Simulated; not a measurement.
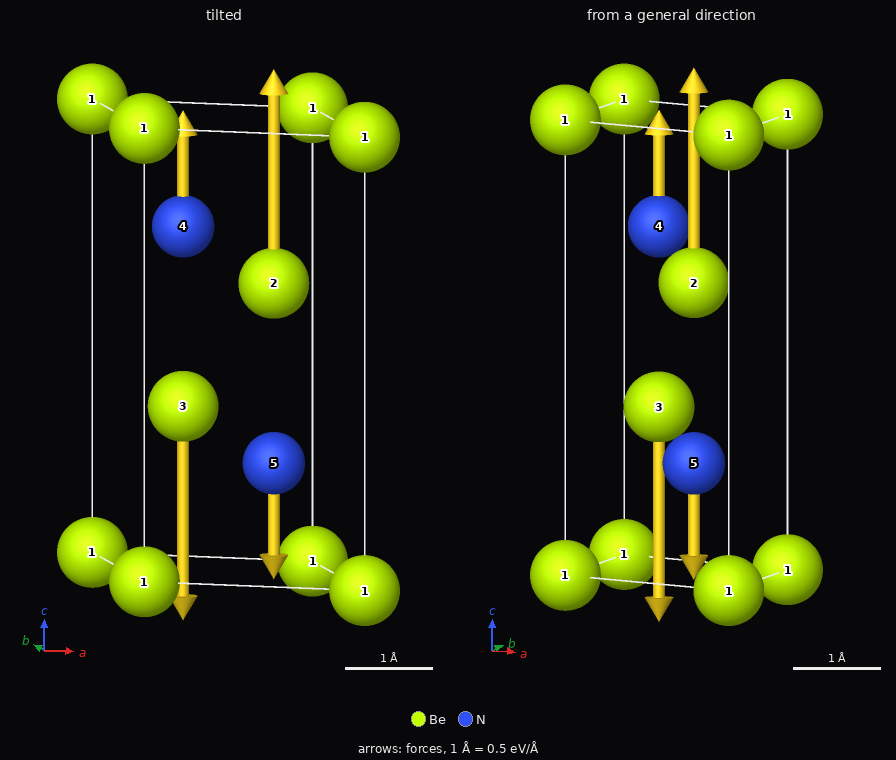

Spheres-only drawing of the structure, looking slightly off an axis and from a general direction. The edges of the simulation cell are marked. The arrows are the computed forces on the atoms.

System: Be3N2. Theory: DFT PBE+D3(BJ), scalar-relativistic, plane waves, PAW. Numerical settings: wavefunction cutoff 420 eV, Brillouin-zone sampling on a 12×12×6 mesh, Gaussian smearing of 0.05 eV, no spin polarisation.

### Judging by the arrows, is the geometry relaxed?

No. The atoms still feel forces of up to about 1.1 eV/Å, far above a usual threshold of 0.01 to 0.03 eV/Å.

### Find the atom with the largest force.

Be2 and Be3, about 1.1 eV/Å.

The cell started as a structure listed in the Materials Project. The cell was then strained or its atoms displaced on purpose. It went into a calculation with the program.

The PBE+D3(BJ) single point behind this (5 atoms in its input) took 2.6 s of wall time on one thread (processor not recorded). Command: `dft run input.yaml --threads 1 --pin off --max-ram 1228MiB --backend cpu --events-out ev --progress --plain --runs-dir out`. The program was a development build.
